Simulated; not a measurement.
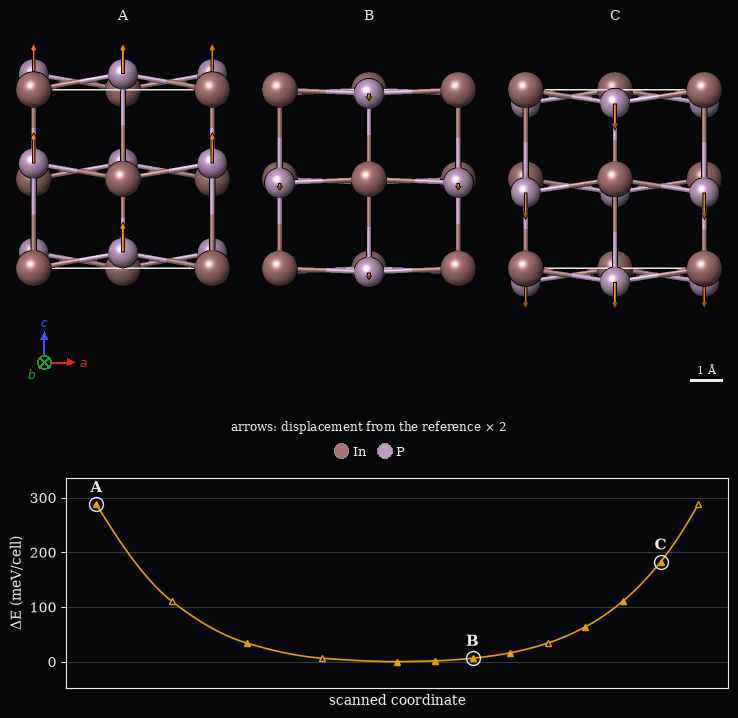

A scan of crystalline InP (Fm-3m) along one coordinate. Hollow markers are points alike by symmetry, not computed again. The picture is a ball-and-stick view of the conventional cell (4 times the calculation's cell), seen along the b axis. Orange arrows: displacements from the reference. Lengths and directions refer to the drawn axes.

These are results of DFT PBEsol, scalar-relativistic, plane waves, PAW, not measurements. (plane-wave cutoff 420 eV; k-point mesh 14 × 14 × 14; occupations gaussian; smearing width 0.15 eV; no spin polarisation). Energies (free energies at the smearing named) are counted from the cell as listed in its source, which wasn't relaxed.

### Which coordinate changes from frame to frame?

The whole P sublattice is shifted rigidly, towards the nearest copy of atom 1 (In) at 2.855 Å, all else fixed. In the frames the displacement is −0.50 Å (A), 0.125 Å (B), 0.4375 Å (C). Of the computed points the lowest is at the displacement 0.00 Å, 0.0 meV/cell. The end points stand at 287.8 meV/cell (−0.50 Å) and 287.8 meV/cell (0.50 Å). The well is symmetric. At the highest point the shortest interatomic distance is 2.35 Å, against 2.85 Å in the reference. The distortion takes the space group from Fm-3m to I4mm.

Run times: 9 of the runs behind this (PBEsol single point; inputs of 2 atoms) took 13 to 31 s of wall time each (median 27 s), on one thread of Intel Xeon at 2.5 GHz (Skylake/Cascade Lake). Launch command: `dft run input.yaml --threads 1 --pin off --max-ram 2560MiB --backend cpu --events-out ev --progress --plain --runs-dir out`. The hosts were shared with other jobs. The program was a development build.
